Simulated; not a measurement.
System: Pt, space group P6_3/mmc (No. 194).

The given structure:
```xyz
4
Lattice="2.7330 0.0000 0.0000 0.0000 4.7336 0.0000 0.0000 0.0000 4.7654" Properties=species:S:1:pos:R:3 pbc="T T T"
Pt    1.3665    0.7889    3.5740
Pt    2.7330    3.1558    3.5740
Pt    0.0000    1.5779    1.1913
Pt    1.3665    3.9447    1.1913
```

Displacement pattern for amplitude 1 (x, y, z for each atom, in the order of the cell):
```tsv
atom	x	y	z
Pt1	1.00	0.00	0.00
Pt2	1.00	0.00	0.00
Pt3	-1.00	0.00	0.00
Pt4	-1.00	0.00	0.00
```

Calculation: a normal mode of the cell frozen into a crystal at growing amplitude, by plane-wave density functional theory with PAW datasets, free energies less that of the undisturbed cell, pressure positive in compression; scalar-relativistic. Level: r2SCAN, no spin polarisation.

wave cutoff 500 eV; k mesh 22×14×14; occupations Gaussian; smearing width 0.15 eV; k shift (0, 0, 0) (mesh steps); start relaxed.

The points at mode amplitude −0.3, −0.1, 0.2 and 0.4 follow from computed ones by symmetry.

Describe the result: the energy change, force along the mode and pressure against mode amplitude. The mode amplitude takes the values −0.40, −0.30, −0.20, −0.10, 0.00, 0.10, 0.20, 0.25, 0.30, 0.35, 0.40 Å.

The energy falls on both sides, so the starting structure is a maximum along this path and is unstable to this distortion. The energy change is 102.4 meV/cell at mode amplitude −0.40 Å and 102.4 meV/cell at 0.40 Å; the lowest computed point is at mode amplitude −0.20 Å (−28.4 meV/cell); there is a further local minimum at 0.20 Å (−28.4 meV/cell); the curve passes over a maximum at 0.00 Å (0.0 meV/cell). The force along the mode goes from 1.35 eV/Å at mode amplitude −0.40 Å to −1.35 eV/Å at 0.40 Å, not monotonically, and changes sign near −0.19 Å, 0.00 Å and 0.19 Å. The pressure goes from 5.924 GPa at mode amplitude −0.40 Å to 5.924 GPa at 0.40 Å, not monotonically, with a low of 0.110 GPa at 0.00 Å.

```json
{"mode amplitude, largest move (Å)": "-0.40", "energy change (meV/cell)": "102.4", "force along the mode (eV/Å)": "1.35", "pressure (GPa)": "5.924"}
{"mode amplitude, largest move (Å)": "-0.30", "energy change (meV/cell)": "1.2", "force along the mode (eV/Å)": "0.63", "pressure (GPa)": "3.483"}
{"mode amplitude, largest move (Å)": "-0.20", "energy change (meV/cell)": "-28.4", "force along the mode (eV/Å)": "0.01", "pressure (GPa)": "1.593"}
{"mode amplitude, largest move (Å)": "-0.10", "energy change (meV/cell)": "-14.5", "force along the mode (eV/Å)": "-0.23", "pressure (GPa)": "0.458"}
{"mode amplitude, largest move (Å)": "0.00", "energy change (meV/cell)": "0.0", "force along the mode (eV/Å)": "0.00", "pressure (GPa)": "0.110"}
{"mode amplitude, largest move (Å)": "0.10", "energy change (meV/cell)": "-14.5", "force along the mode (eV/Å)": "0.23", "pressure (GPa)": "0.458"}
{"mode amplitude, largest move (Å)": "0.20", "energy change (meV/cell)": "-28.4", "force along the mode (eV/Å)": "-0.01", "pressure (GPa)": "1.593"}
{"mode amplitude, largest move (Å)": "0.25", "energy change (meV/cell)": "-21.4", "force along the mode (eV/Å)": "-0.28", "pressure (GPa)": "2.449"}
{"mode amplitude, largest move (Å)": "0.30", "energy change (meV/cell)": "1.2", "force along the mode (eV/Å)": "-0.63", "pressure (GPa)": "3.483"}
{"mode amplitude, largest move (Å)": "0.35", "energy change (meV/cell)": "42.7", "force along the mode (eV/Å)": "-1.02", "pressure (GPa)": "4.654"}
{"mode amplitude, largest move (Å)": "0.40", "energy change (meV/cell)": "102.4", "force along the mode (eV/Å)": "-1.35", "pressure (GPa)": "5.924"}
```

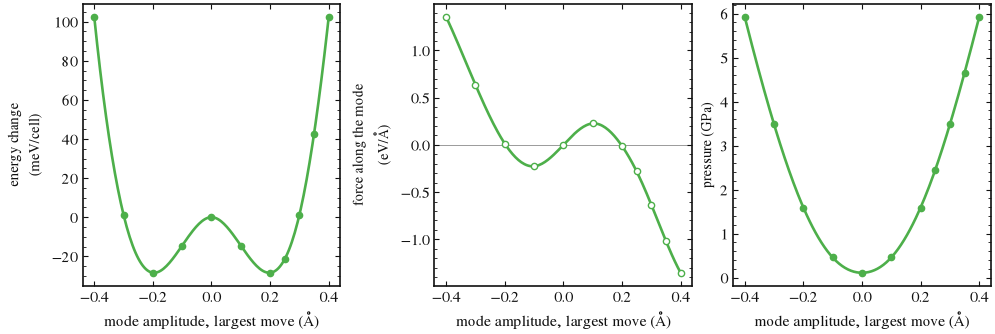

Timing: 7 of the runs behind this (r2SCAN single point; inputs of 4 atoms) took 58 to 71 s of wall time each (median 70 s), on 2 threads of Intel Xeon 6975P-C (Granite Rapids). Launch command: `dft run input.yaml --threads 2 --pin off --max-ram 5120MiB --backend cpu --events-out ev --progress --plain --runs-dir out`. The hosts were shared, so the times are rough. The program was a development build.
